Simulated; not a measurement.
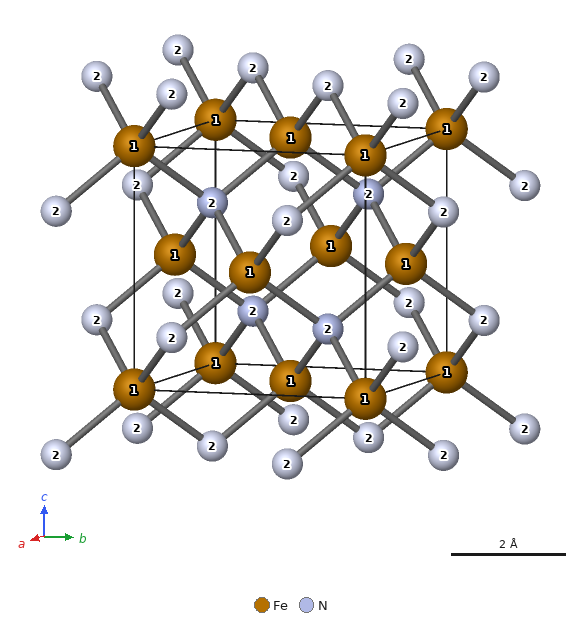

Fig. 1: The input geometry (ball-and-stick view of the cell 4 times as large as that of the calculation, set on its symmetry axes, seen slightly off an axis; neighbours outside the cell are drawn fainter; atoms are numbered from 1 in the order of the input). Near neighbours in the crystal (not all of them lie inside the picture): Fe has 4 N at 1.86 Å; N has 4 Fe at 1.86 Å.

Run report: FeN, single-point calculation

- system: FeN (F-43m, 2 atoms in the cell)
- method: DFT PBE, scalar-relativistic, plane waves, PAW, spin-polarised

The structure derives from an entry of the Crystallography Open Database. Figures and captions count atoms from 1; the log counts them from 0 in places.

**The input**
```yaml
crystal:
  lattice:
    - [0.0, 2.1535, 2.1535]
    - [2.1535, 0.0, 2.1535]
    - [2.1535, 2.1535, 0.0]
  atoms:
    - { symbol: Fe, position: [0.0, 0.0, 0.0], spin: 4.0 }
    - { symbol: "N", position: [0.75, 0.75, 0.75] }
basis:
  ecutwfc: 420
kpoints:
  mp_grid: { grid: [8, 8, 8] }
hamiltonian:
  xc: pbe
scf:
  occupations: { method: gaussian, width: 0.1 }
  lower_state_search: "off"
output:
  forces: true
  stress: true
  eigenvalues: true
  populations: true
magnetization:
  spin_polarized: true
```

Command:
```bash
dft run input.yaml --threads 1 --pin off --max-ram 2560MiB --backend cpu --events-out ev --progress --plain --runs-dir out
```

**Output**
```
Engine: dft, aarch64-unknown-linux-gnu
Pseudopotentials: kind: paw
Pseudopotential: Fe, paw, valence charge 16, recommended cutoff 420 eV (normal), Fe.paw
Pseudopotential: N, paw, valence charge 5, recommended cutoff 420 eV (normal), N.paw
Functional definition: PBE
  parameter kappa = 0.804
  parameter beta = 0.06672455060314922
  exchange = pbe_x(kappa = kappa, mu = beta*pi^2/3)
  correlation = pbe_c(beta = beta)
Crystal: 2 atoms, lattice volume = 19.974 Å³
Basis set: ecut = 420 eV, 387 PW (Γ), exchange–correlation on 48×48×48 points (8 copies of the dense FFT grid, shifted against one another)
Bands: 17, of which v1, the nominal top of the filled ones, is band 11 counted from 1 (10 counted from 0)
Symmetry: 24 space group operations
Space group: F-43m (ITA 216), of the structure as read, at distance tolerance 2.7e-5 Å
Magnetic group: BNS 216.74 (UNI 1576), of the structure as read, at distance tolerance 2.7e-5 Å
k-points: 29 of 512 (time reversal used)
Non-local potential: Fe, projectors of the file, l = 0: 3, l = 1: 2, l = 2: 3, l = 3: 1
Non-local potential: N, projectors of the file, l = 0: 2, l = 1: 2, l = 2: 1
PAW form: soft (Blöchl's): semilocal exchange-correlation on the pseudo side does not see the compensation charge
PAW one-centre angular grid: Fe, 590 points (default); XC on 64 Gauss nodes
PAW one-centre angular grid: N, 110 points (default); XC on 64 Gauss nodes
Initial density: superposition of atomic densities (chi_scale 0.1, normalization cell, long waves kept (reshape's long-wave potential 0.00 eV rms))
Starting moments: Σ|m| = 4 μB on 1 of 2 sites
Initial wavefunctions: pseudopotential atomic-orbital guess
Functional: x = pbe(κ = 0.804, μ = 0.2195149727645171), c = pbe(β = 0.06672455060314922)
SCF iter   1: F=—  HF=-4863.902138 eV  |F-HF|=—  |Δ(HF+E_count)|=         —  Δρ=9.02e-2 (↑7.30e-2 ↓9.02e-2)  dr2=7.96e-1  dr2_m=1.06e0  M=2.790 μB ∫|m|=2.798 μB  β_m=0.30  ethr=3.10e-3  ⟨swp⟩=4.4  Hψ=4157  notcnv=0
Mixer restart at iter 1: flushing history
preconditioner: auto → none  [metal: Δε(μ)=0.030 eV  Ē_g=14.138 eV  σ=0.100 eV  W_gap=0.17  n_scr=8 (ndim 8)  ℏωp=30.0 eV  f_vac=0.000  D(μ)=2.66/eV (n_scr^D=50)  sad-step TF]
spin-set hold released at iteration 1 (the charge has settled, or the pull on large starting moments outlasts its swing): the magnetisation degrees of freedom join the quasi-Newton model from the next iteration; the mixer history was flushed
SCF iter   2: F=—  HF=-4863.902505 eV  |F-HF|=—  |Δ(HF+E_count)|=   3.68e-4  Δρ=8.25e-2 (↑7.25e-2 ↓8.25e-2)  dr2=3.74e-1  dr2_m=1.02e0  M=2.533 μB ∫|m|=2.584 μB  β_m=0.53  ethr=3.10e-3  ⟨swp⟩=2.0  Hψ=1698  notcnv=0  defer=105
SCF iter   3: F=—  HF=-4864.209981 eV  |F-HF|=—  |Δ(HF+E_count)|=   3.07e-1  Δρ=6.78e-2 (↑6.78e-2 ↓5.70e-2)  dr2=1.37e-1  dr2_m=6.82e-1  M=1.767 μB ∫|m|=1.927 μB  β_m=0.38  ethr=1.78e-3  ⟨swp⟩=2.1  Hψ=1272  notcnv=0  defer=106
SCF iter   4: F=—  HF=-4864.718989 eV  |F-HF|=—  |Δ(HF+E_count)|=   5.09e-1  Δρ=1.12e-1 (↑2.77e-2 ↓1.12e-1)  dr2=2.09e0  dr2_m=6.63e-1  M=0.965 μB ∫|m|=1.213 μB  β_m=0.09  ethr=6.52e-4  ⟨swp⟩=3.0  Hψ=2110  notcnv=0  defer=115  recentre
SCF iter   5: F=—  HF=-4864.380653 eV  |F-HF|=—  |Δ(HF+E_count)|=   3.38e-1  Δρ=5.69e-2 (↑5.69e-2 ↓5.66e-2)  dr2=5.28e-2  dr2_m=5.72e-1  M=1.287 μB ∫|m|=1.481 μB  β_m=0.11  ethr=6.52e-4  ⟨swp⟩=3.2  Hψ=2068  notcnv=0  defer=107
SCF iter   6: F=—  HF=-4864.709179 eV  |F-HF|=—  |Δ(HF+E_count)|=   3.29e-1  Δρ=3.04e-2 (↑3.04e-2 ↓1.52e-2)  dr2=2.01e-1  dr2_m=5.56e-2  M=0.290 μB ∫|m|=0.407 μB  β_m=0.28  ethr=2.51e-4  ⟨swp⟩=2.1  Hψ=2000  notcnv=0  defer=112
SCF iter   7: F=—  HF=-4864.694764 eV  |F-HF|=—  |Δ(HF+E_count)|=   1.44e-2  Δρ=1.29e-2 (↑6.50e-3 ↓1.29e-2)  dr2=1.23e-2  dr2_m=8.08e-3  M=-0.038 μB ∫|m|=0.092 μB  β_m=0.53  ethr=2.51e-4  ⟨swp⟩=2.2  Hψ=1672  notcnv=0  defer=116
SCF iter   8: F=—  HF=-4864.699831 eV  |F-HF|=—  |Δ(HF+E_count)|=   5.07e-3  Δρ=7.05e-3 (↑2.19e-3 ↓7.05e-3)  dr2=3.83e-3  dr2_m=3.20e-3  M=0.021 μB ∫|m|=0.086 μB  β_m=0.75  ethr=5.87e-5  ⟨swp⟩=1.6  Hψ=1080  notcnv=0  defer=109
SCF iter   9: F=—  HF=-4864.702896 eV  |F-HF|=—  |Δ(HF+E_count)|=   3.06e-3  Δρ=1.97e-3 (↑1.97e-3 ↓1.57e-3)  dr2=9.18e-4  dr2_m=3.35e-4  M=-0.006 μB ∫|m|=0.027 μB  β_m=0.87  ethr=1.82e-5  ⟨swp⟩=1.6  Hψ=1128  notcnv=0  defer=109
SCF iter  10: F=—  HF=-4864.703290 eV  |F-HF|=—  |Δ(HF+E_count)|=   3.94e-4  Δρ=1.34e-3 (↑1.05e-3 ↓1.34e-3)  dr2=6.80e-4  dr2_m=1.08e-4  M=-0.030 μB ∫|m|=0.030 μB  β_m=0.94  ethr=4.37e-6  ⟨swp⟩=1.6  Hψ=1069  notcnv=0  defer=109
SCF iter  11: F=—  HF=-4864.703335 eV  |F-HF|=—  |Δ(HF+E_count)|=   4.50e-5  Δρ=5.81e-4 (↑5.81e-4 ↓3.77e-4)  dr2=3.72e-5  dr2_m=3.27e-5  M=-0.024 μB ∫|m|=0.024 μB  β_m=0.93  ethr=3.24e-6  ⟨swp⟩=1.8  Hψ=1003  notcnv=0  defer=109
SCF iter  12: F=—  HF=-4864.703351 eV  |F-HF|=—  |Δ(HF+E_count)|=   1.54e-5  Δρ=3.38e-4 (↑3.38e-4 ↓2.51e-4)  dr2=1.49e-5  dr2_m=8.61e-6  M=-0.013 μB ∫|m|=0.013 μB  β_m=0.96  ethr=1.77e-7  ⟨swp⟩=1.8  Hψ=978  notcnv=0  defer=109
SCF iter  13: F=—  HF=-4864.703359 eV  |F-HF|=—  |Δ(HF+E_count)|=   8.28e-6  Δρ=1.22e-4 (↑1.22e-4 ↓8.51e-5)  dr2=2.07e-6  dr2_m=9.63e-7  M=-0.004 μB ∫|m|=0.004 μB  β_m=0.98  ethr=7.09e-8  ⟨swp⟩=2.5  Hψ=1168  notcnv=0  defer=109
iter 14 did not close the SCF: its close was put off for a magnetic moment that had not settled (scf_convergence_deferred on its scf_iter line)
SCF iter  14: F=-4864.703360 eV  HF=-4864.703360 eV  |F-HF|=2.19e-8  |Δ(HF+E_count)|=   1.23e-6  Δρ=1.09e-5 (↑1.09e-5 ↓6.57e-6)  dr2=2.82e-8  dr2_m=5.93e-9  M=0.000 μB ∫|m|=0.000 μB  β_m=0.83  ethr=4.76e-10  ⟨swp⟩=7.4  Hψ=4522  notcnv=0
iter 15 did not close the SCF: its close was put off for a magnetic moment that had not settled (scf_convergence_deferred on its scf_iter line)
SCF iter  15: F=-4864.703360 eV  HF=-4864.703360 eV  |F-HF|=2.66e-10  |Δ(HF+E_count)|=   4.32e-9  Δρ=1.53e-6 (↑1.53e-6 ↓1.19e-6)  dr2=5.90e-10  dr2_m=1.25e-10  M=-0.000 μB ∫|m|=0.000 μB  β_m=0.82  ethr=1.34e-10  ⟨swp⟩=1.9  Hψ=2832  notcnv=0
SCF iter  16: F=-4864.703360 eV  HF=-4864.703360 eV  |F-HF|=2.27e-11  |Δ(HF+E_count)|=  1.21e-10  Δρ=2.92e-7 (↑2.92e-7 ↓2.87e-7)  dr2=5.07e-12  dr2_m=1.34e-11  M=0.000 μB ∫|m|=0.000 μB  ethr=2.81e-12  ⟨swp⟩=1.0  Hψ=2432  notcnv=0
WARN: the starting moments were not kept: the SCF closed with an absolute magnetisation of 3.0e-6 μB, where they sum to 4 μB in size (1 site). That is at most 0.1 of that sum. Measured as dr2_m measures the in/out step, that magnetisation stands 3.9e-12 eV from none, at or under the dr2_threshold of 1.0e-7 eV: it is no larger than a step whose dr2_m would equal this threshold. The system may hold no moment; this SCF shows only that its start led to no more than that. To try another start: raise the starting moments (crystal.atoms[].spin, magnetization.per_species, magnetization.initial_magnetization, or on a non-collinear deck that types none of these the spinor_matrix: blocks that start its atoms; where the total moment is fixed, keep their sum and leave initial_magnetization as it is; typed ones take the place of any that the run laid by itself, positive ones on a crystal's lanthanoids without a Hubbard term where scf.initial_density.shell_occupations: [] is typed) or, if the notice of its spin-set hold's release reads "site moments contracting" or "site moments show no strong build", lengthen the hold (scf.mixing.spin_hold: { on: { confirm: 4 } }). Each may lead to a state that holds a moment. A second SCF, from the converged charge density, with the starting moments and any scf.initial_density.shell_occupations laid on it anew, would have followed, and was not run: the deck does not ask for one (magnetization.retry_lost_moments is false, the default). To let it run, set magnetization.retry_lost_moments: true and run the deck again, where that key's refused combinations let it; where memory then withholds it, that run's warning says so.
SCF 1 converged in 16 iterations: F = -4864.703360 eV  dr2 = 5.07e-12
  greatest PAW one-centre occupation: 1.000 electrons in one spin orbital (limit 2), on the Fe atom at site 0 (counted from 0), in its partial waves of l = 0
```

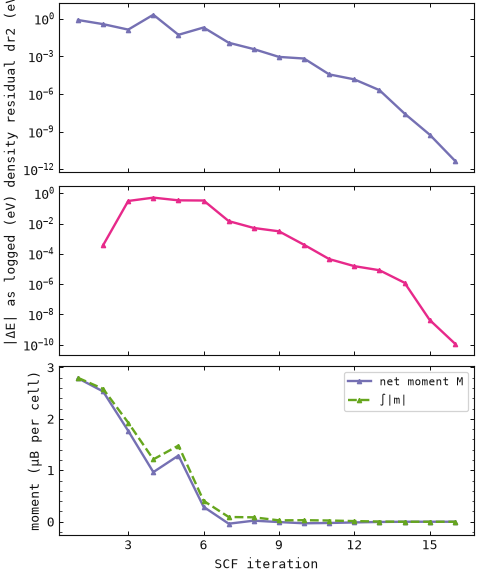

Fig. 2: Convergence of the self-consistent field: density residual dr2, size of the energy change and magnetic moment against the SCF iteration. The residual falls unevenly and jumps up by a factor of two or more 2 times on the way down. The net moment goes from 2.8 to 0.0 μB per cell, and ∫|m| falls to zero.

```
SCF converged after 16 iterations
Magnetization: 0.0000 μB (10.5000 up, 10.5000 down)
Absolute magnetization: 0.0000 μB (∫|ρ↑−ρ↓|, with the PAW one-centre terms)
Spin contamination: 0.0000 ħ² per cell (⟨S²⟩ above its minimum at these occupations)
Per-site moments (μB) at R_I (Å): [(1.0295194465495809e-6, 0.769306604158038), (-5.882690875090867e-7, 0.769306604158038)]
Free energy (F): -4864.703360 eV
Harris-Foulkes:  -4864.703360 eV  (|F-HF|=2.27e-11)
Internal energy: -4864.692498 eV  (E = F + TS)
E sigma→0 (E₀):  -4864.697929 eV
Entropy (-TS):   -0.010862 eV (-5.431 meV/atom)
Fermi energy:    13.789488 eV
--- Per-component energies (eV) ---
  E_band       = -273.294849
  E_kinetic    = 480.155093
  E_local      = -2666.090007  (includes V_loc(G=0)·N_el)
  E_nonlocal   = 261.264481
  E_hartree    = 1096.067918
  E_xc         = -177.253520
  E_vxc        = -227.276065  (∫ρ·V_xc dr)
  E_paw        = -1490.675667  (= ΣΔE_a)
  E_vpaw       = -313.484860  (= ΣTr[D̂ρ^β])
  E_aug_tail   = 0.000817  (compensation charges beyond the density's cutoff)
  E_ewald      = -2368.161613
  E_smearing   = -0.010862  (= −TS)
  E_closure    = -0.000000  (closes the sum)
  Σ components = -4864.703360   (vs F -4864.703360, Δ=0.00e0)
--- Forces (eV/Å), atoms counted from 1 ---
  atom   1  Fe     0.00000000    -0.00000000    -0.00000000
  atom   2  N     -0.00000000    -0.00000000     0.00000000
  max |Σ_I F_I| component: 1.35e-16 eV/Å
--- Stress (GPa, compression-positive) ---
      -13.972070      -0.000000       0.000000
       -0.000000     -13.972070      -0.000000
        0.000000      -0.000000     -13.972070
  P = ⅓ Tr σ = -13.9721 GPa (-139.721 kbar)
--- Band table (eV; the first three rows and the last of 58) ---
  k-point 0 ↑: bands = ["-73.5124", "-39.5687", "-39.5687", "-39.5687", "-2.9854", "8.3488", "8.3488", "8.3488", "12.6891", "12.6891", "17.3307", "17.5144", "17.5144", "17.5144", "29.4647", "29.4647", "29.4647"]
  k-point 1 ↑: bands = ["-73.5114", "-39.5792", "-39.5703", "-39.5703", "-2.7886", "8.0842", "8.4342", "8.4342", "12.6473", "12.6473", "16.7478", "17.3591", "17.3591", "18.2170", "28.0102", "29.7132", "29.7132"]
  k-point 2 ↑: bands = ["-73.5090", "-39.6045", "-39.5742", "-39.5742", "-2.2879", "7.5781", "8.6211", "8.6211", "12.6376", "12.6376", "15.3934", "16.9170", "16.9170", "19.8052", "25.7988", "29.7732", "29.7732"]
  k-point 28 ↓: bands = ["-73.5032", "-39.6228", "-39.6112", "-39.5961", "-1.0595", "7.5990", "8.7947", "9.7586", "11.6086", "12.5952", "13.4757", "14.1687", "15.2549", "22.9866", "26.2002", "28.0396", "28.1197"]
--- Löwdin populations: 2 sites ---
  site symbol       q [e]    m [muB]
     0     Fe     15.3190     0.0000
     1      N      5.5543    -0.0000
  spilling = 0.006033 (of n_electrons = 21.000000)
```

**File populations.tsv**
```
# site	symbol	l	j	q_up	q_dn
# orbitals = lowdin
# n_electrons = 21.000000
# spilling = 0.006033
0	Fe	0_3S	-	0.990641	0.990641
0	Fe	0_4S	-	0.243618	0.243618
0	Fe	1_3P	-	2.993915	2.993915
0	Fe	2_3D	-	3.431320	3.431319
1	N	0_2S	-	0.808279	0.808279
1	N	1_2P	-	1.968880	1.968880
```

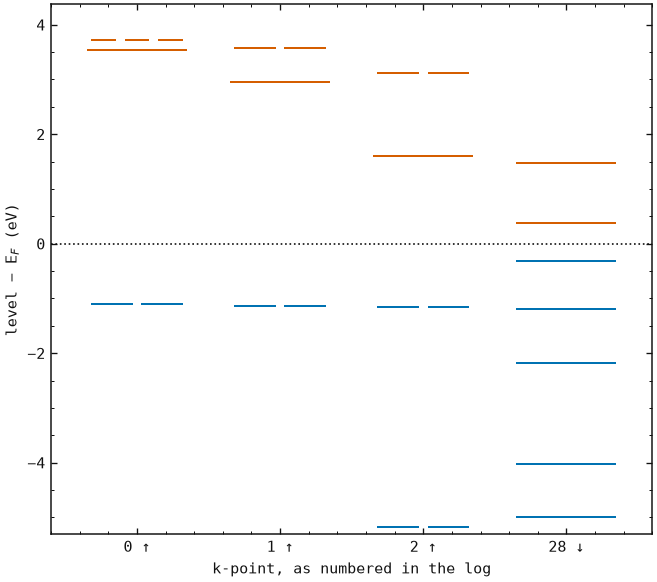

Fig. 3: Kohn–Sham levels near the Fermi level (dotted) at the few k-points that the log prints; levels within 0.02 eV of each other stand side by side. The system is metallic on the full mesh.

**Summary**

| quantity | value |
| --- | --- |
| outcome | converged |
| space group (tolerance 0.01 Å) | F-43m (216) |
| electrons treated | 21 |
| free energy | −4864.7034 eV |
| Fermi energy | 13.789 eV |
| gap on the k-point mesh | none (metallic) |
| net moment of the cell | 0.00 μB |
| integrated absolute moment | 0.00 μB |
| pressure | −13.97 GPa |
| largest force (length of the vector) | under 0.001 eV/Å |
| hardware | 1 thread of Arm Neoverse V1, 24 GiB of memory available, shared host |
| wall time | 4.6 s |
| peak memory | 0.27 GiB |

Warnings of the run: some starting moments were not kept. The cell is under a tension of 14.0 GPa at this level, so it is not at its equilibrium volume.
